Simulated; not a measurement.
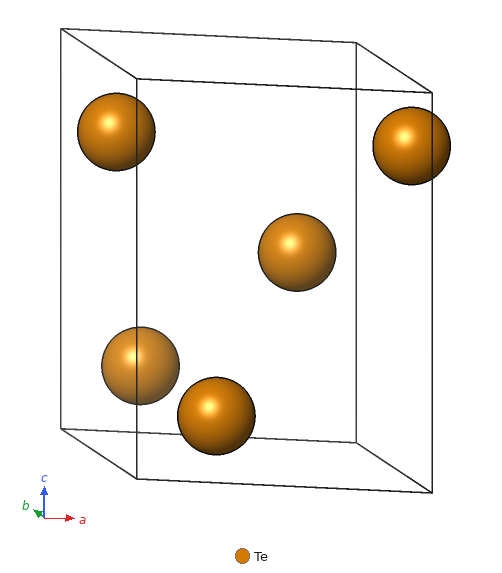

Shown here is a ball-and-stick view of the crystal, taken slightly off an axis. The frame is the conventional unit cell; atoms at its boundary are shown with their periodic copies.

Cell dimensions are a = 4.504 Å, b = 4.504 Å, c = 5.961 Å, α = 90.00°, β = 90.00°, γ = 120.00°.

The bonds drawn are Te–Te up to 3.20 Å (cut-off distances).

Q: Determine the atoms per cell.

A: 3 (tellurium), counting shared atoms by their share.

Q: Which space group does it belong to?

A: P3_221 (No. 154), with Te on 3b.

Q: What kind of network do the bonds form?

A: The bonds build Te chains along [001].

Starting structure: a structure as deposited in the Crystallography Open Database. Earlier steps of the study may have refined or changed the cell and positions. It was the input of a calculation with the program.

Run time: the run behind this (3 atoms in its input, 3 SCF iterations) took 68 s of wall time on one thread (processor not recorded). The program was a development build.
